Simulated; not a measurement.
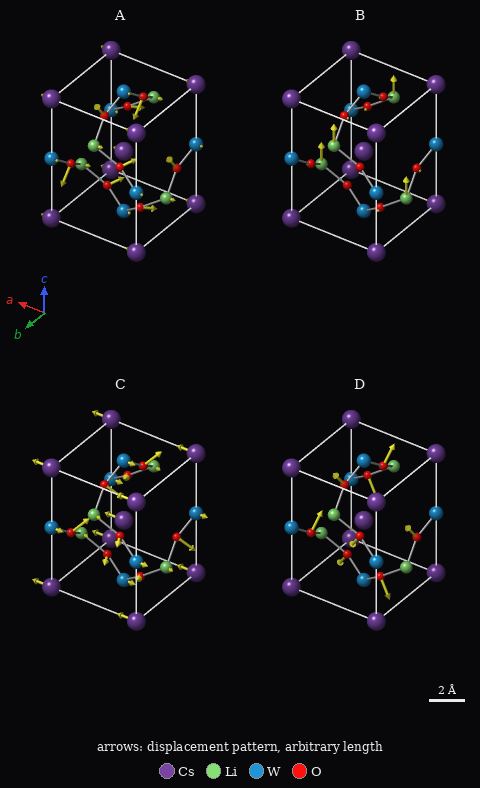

Four optical modes of crystalline CsLiWO4 at the zone centre, in no order (one member of each degenerate set). The yellow arrows are the displacements of the atoms (eigenvector over the root of the mass), of arbitrary overall length and sign. A ball-and-stick model of the conventional cell (2 times the calculation's cell), seen from a free direction. Lengths and directions refer to the drawn axes. Only the shorter bonds are drawn.

The calculation used an electronic-structure code, DFT PBE, scalar-relativistic, plane waves, PAW. Set-up: plane-wave cutoff 420 eV; k-point mesh 6 × 6 × 6; occupations gaussian; smearing width 0.05 eV; no spin polarisation.

Frequencies are those without the non-analytic (LO–TO) term.

Rank the modes by frequency, softest first.

A (38 cm⁻¹), C (59 cm⁻¹), D (306 cm⁻¹), B (407 cm⁻¹). A, E: The kinetic energy is shared as O 81 %, Cs 14 %, W 4 %, Li 1 %. C, E: The kinetic energy is shared as Cs 52 %, O 28 %, W 20 %. D, A: The Cs and Li and W atoms stay at rest; atoms of one kind move against one another, with no net shift of their sublattice. B, B: The Cs atoms stay at rest; the W atoms hardly move; the kinetic energy is shared as Li 91 %, O 8 %, W 1 %.

Cost: the PBE phonon run behind this took 8.1 min (wall time) on 2 threads of Arm Neoverse N1, with a peak memory of 0.73 GiB. The command was `dft run input.yaml --threads 2 --pin off --max-ram 5120MiB --backend cpu --events-out ev --progress --plain --runs-dir out`. The host was shared, and the program was a development build.
